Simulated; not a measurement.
## PtS$_{2}$: single-point calculation (part 3 of 3)

The same run, continued: PtS$_{2}$ (P-3m1, 6 atoms in the cell); DFT LDA+U+J, non-collinear, scalar-relativistic, plane waves, PAW, U = 5 eV, J = 0.9 eV on Pt atom 1 d; U = 5 eV, J = 0.9 eV on Pt atom 4 d; cutoff 420 eV, 6×6×2 k-mesh, Gaussian smearing of 0.05 eV, non-collinear spins. The structure derives from an entry of the Crystallography Open Database. It belongs to a series of runs on one base structure; here: canted directions held.

Geometry of the input (Å; fractional positions):
```
3.5432  0.0000  0.0000
-1.7716  3.0685  0.0000
0.0000  0.0000  10.0776
Pt 0.0000  0.0000  0.0000
S  0.3333  0.6667  0.1250
S  0.6667  0.3333  0.3750
Pt 0.0000  0.0000  0.5000
S  0.3333  0.6667  0.6250
S  0.6667  0.3333  0.8750
```

## Output, continued
```
  k-point 39: bands = ["-88.2197", "-88.2197", "-88.2197", "-88.2197", "-42.3907", "-42.3907", "-42.3907", "-42.3907", "-42.3739", "-42.3739", "-42.3739", "-42.3739", "-42.3077", "-42.3077", "-42.3077", "-42.3077", "-2.7685", "-2.7685", "-2.7685", "-2.7685", "-2.2035", "-2.2035", "-2.2035", "-2.2035", "2.8039", "2.8039", "2.8039", "2.8039", "4.4440", "4.4440", "4.4440", "4.4440", "4.6308", "4.6308", "4.6308", "4.6308", "5.9803", "5.9803", "5.9803", "5.9803", "6.2113", "6.2113", "6.2113", "6.2113", "6.6329", "6.6329", "6.6329", "6.6329", "7.0816", "7.0816", "7.0816", "7.0816", "7.8460", "7.8460", "7.8460", "7.8460", "8.5904", "8.5904", "8.5904", "8.5904", "12.4268", "12.4268", "12.4268", "12.4268", "12.5216", "12.5216", "12.5216", "12.5216", "15.2822", "15.2822", "15.2822", "15.2822"]
Occupation matrices written to [file]
--- Löwdin populations: 6 sites ---
  site symbol       q [e]
     0     Pt     17.4454
     1      S      6.1686
     2      S      6.1686
     3     Pt     17.4454
     4      S      6.1686
     5      S      6.1686
  spilling = 0.007248 (of n_electrons = 60.000000)
--- Occupation matrices: 2 shells (run DFT+U table (all-electron-ortho-atomic); ε = 2.25e-4) ---
  Pt0 d_5D: site group D3d (-3m)
  Pt0 d_5D spinor Tr n = 8.6992  λ = 0.700 0.700 0.700 0.700 0.983 0.983 0.983 0.983 0.983 0.983  [4× xz 0.32 (Eg 1.00) Eg(1.00) | 2× z2 1.00 (T2g 1.00) A1g(1.00) | 4× x2-y2 0.32 (T2g 1.00) Eg(1.00)]
  specified occupation → Pt0 d_5D spinor: matrix, ‖Δ‖_F = 1.7106, Tr Δ = -2.7992, displaced = 1.9391, d_λ = 1.3609; orbital distance = 2.0000
  Pt3 d_5D: site group D3d (-3m)
  Pt3 d_5D spinor Tr n = 8.6992  λ = 0.700 0.700 0.700 0.700 0.983 0.983 0.983 0.983 0.983 0.983  [4× xz 0.32 (Eg 1.00) Eg(1.00) | 2× z2 1.00 (T2g 1.00) A1g(1.00) | 4× x2-y2 0.32 (T2g 1.00) Eg(1.00)]
  specified occupation → Pt3 d_5D spinor: matrix, ‖Δ‖_F = 1.7106, Tr Δ = -2.7993, displaced = 1.9391, d_λ = 1.3609; orbital distance = 2.0000
  Tr n, λ and their labels are of the run-group-symmetrised matrices; stabiliser: 48 of 48 elements of G0×{1,Θ} up to a turn of all spins (closed), max defect 5.1e-7 at τ = 4.8e-5
```

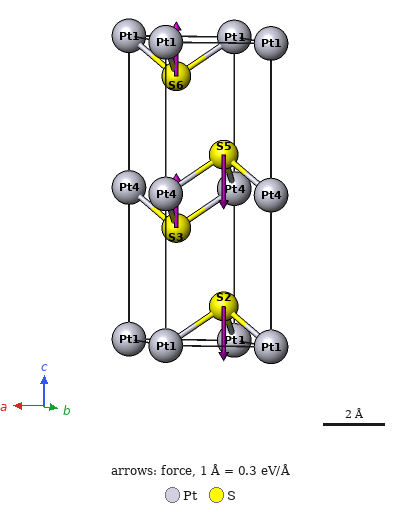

Forces on the atoms as pink arrows (ball-and-stick view of the cell of the calculation, seen at an oblique angle; atoms are numbered from 1 in the order of the input). The largest act on all 4 S atoms (0.55 eV/Å). The geometry is not a stationary point of this energy.

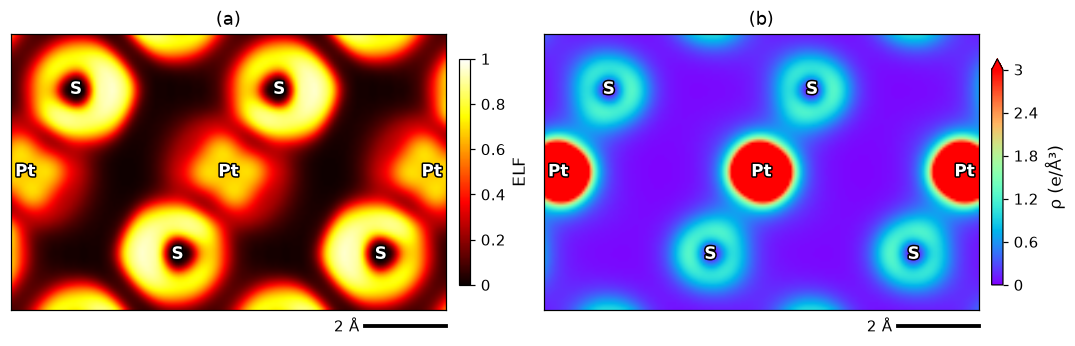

(a) ELF; (b) valence charge density (pseudo) on the (110) plane of the calculation cell. The plane passes through Pt and S nuclei. Pt–S (2.40 Å): ρ at the midpoint is about 0.65 e/Å³; the ELF is about 0.45 at the midpoint. Away from the nuclei the density in this plane falls to 0.02 e/Å³ at its lowest. The strong features right at Pt lie inside the PAW spheres (semicore, d or f shells) and say nothing about bonding. In a PAW calculation such maps are meaningful between the atoms, not at the nuclei.

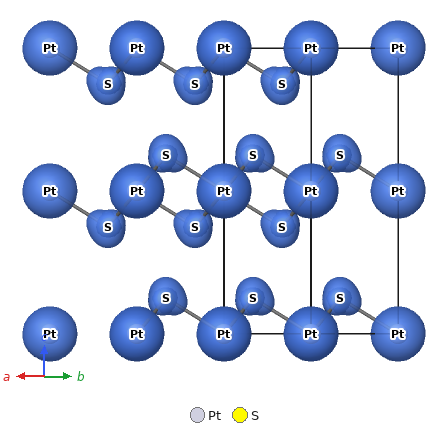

Isosurface of the valence pseudo-density at 1 e/Å³ (blue), seen along [110]. Sticks mark near contacts. The outline is the calculation cell. At this value the density breaks into separate islands; it holds about 55 % of the electrons treated as valence (semicore included). It is pinched off along the Pt–S (2.40 Å) contacts. On the grid the lowest density along these lines, outside the cores, is 0.65 e/Å³ (Pt–S, 2.40 Å).

## Summary

- outcome: converged
- space group (tolerance 0.01 Å): P-3m1 (164)
- electrons treated: 60
- free energy: −27966.6430 eV
- Fermi energy: 10.949 eV
- gap on the k-point mesh: 0.32 eV
- net moment of the cell: 0.00 μB
- integrated absolute moment: 0.00 μB
- pressure: −4.92 GPa
- largest force (length of the vector): 0.549 eV/Å
- wall time: 53 s (CPU time 3.5 min)
- peak memory: 0.98 GiB

Notes on the run: starting moments were lost or changed; the typed occupations were not kept; the SCF threshold is looser than advised for the printed stress.

Hardware: 4 threads of Arm Neoverse V2. The host was shared, and the program was a development build.
